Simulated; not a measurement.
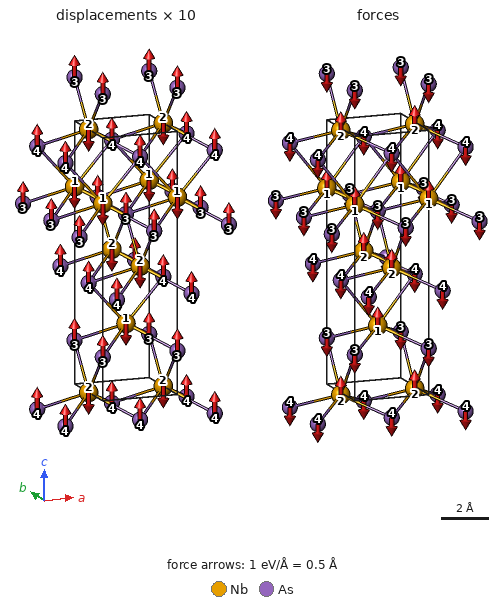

Left: a symmetric starting cell of NbAs, with red arrows for the displacements applied to it (without the part that the change of the cell carries along). Right: the displaced structure with the computed forces. Besides, the cell is strained by +0.5 % along c and −1.0 % across it (volume −1.5 %). Style: ball-and-stick. Shown: the conventional cell (2 times the calculation's cell), slightly off an axis. Lengths and directions refer to the drawn axes.

Theory: DFT PBE, scalar-relativistic, plane waves, PAW. (plane-wave cutoff 420 eV; k-point mesh 18 × 18 × 18; occupations gaussian; smearing width 0.1 eV; no spin polarisation)

Question: How do the forces relate to the distortion?

Answer: Atoms are displaced by 0.10 Å relative to the cell: As3 0.10 Å along +c, Nb1 0.10 Å along −c. No relaxation follows. The starting cell wasn't computed here and needn't be at equilibrium, so the pressure needn't be due to the change alone. The pressure is 7.7 GPa (not all of it need come from the change, since the unchanged cell can be under pressure at this level too). The principal stresses (compression positive) are −1.9 GPa along c and 12.6 GPa across it. The largest forces, 1.7 eV/Å, act on Nb1, Nb2, As3 and As4; on As3 it points along −c. The forces point straight back along the displacements (cosine −1.00). Near-neighbour distances before and after: As–Nb 2.596 → 2.746 Å, As–Nb 2.631 → 2.541 Å. The space group stays I4_1md (No. 109).

Run time: the PBE single point behind this (4 atoms in its input) took 62 s of wall time on one thread (processor not recorded). The program was a development build.
